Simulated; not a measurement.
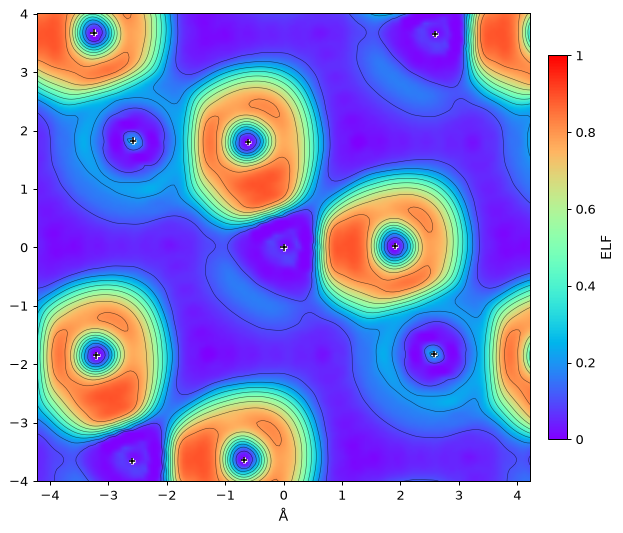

The electron localisation function on a plane through atoms (crosses mark nuclei in the plane).

The calculation used DFT PBE, scalar-relativistic, plane waves, PAW.

Candidates:
A. Ta2N, a = 5.78 Å, b = 5.78 Å, c = 6.20 Å, α = 105.55°, β = 105.55°, γ = 115.15°. Space group P-3m1; a structure from a database of computed crystals, not necessarily the ambient phase.
B. AlGaN2, a = 7.75 Å, b = 7.75 Å, c = 7.75 Å, α = 109.37°, β = 109.37°, γ = 109.68°. Space group P-4m2; a structure from a database of computed crystals, not necessarily the ambient phase.
C. Al7Ga8SiN16 (cell with a defect), a = 7.75 Å, b = 7.75 Å, c = 7.75 Å, α = 109.37°, β = 109.37°, γ = 109.68°. Spin-polarised.

> Which candidate gave the map?

Candidate B: AlGaN2 on the (100) plane of the calculation cell, which holds Al, Ga and N. Al–N (1.91 Å): the ELF peaks at about 0.90 between the atoms, as expected for a shared but strongly polarised pair. Ga–N (1.97 Å): the ELF peaks at about 0.85 in the valence shell of N, 0.7 Å from its nucleus, and is about 0.45 at the midpoint.

Wall time of the runs with 32 atoms in the input, where recorded: PBE single point, 12 s on 4 threads of Arm Neoverse N1; PBE relaxation, 86 s on 4 threads of Intel Xeon Platinum 8375C (Ice Lake). This isn't a like-for-like benchmark. The hosts were shared, so the times are rough. The program was a development build.
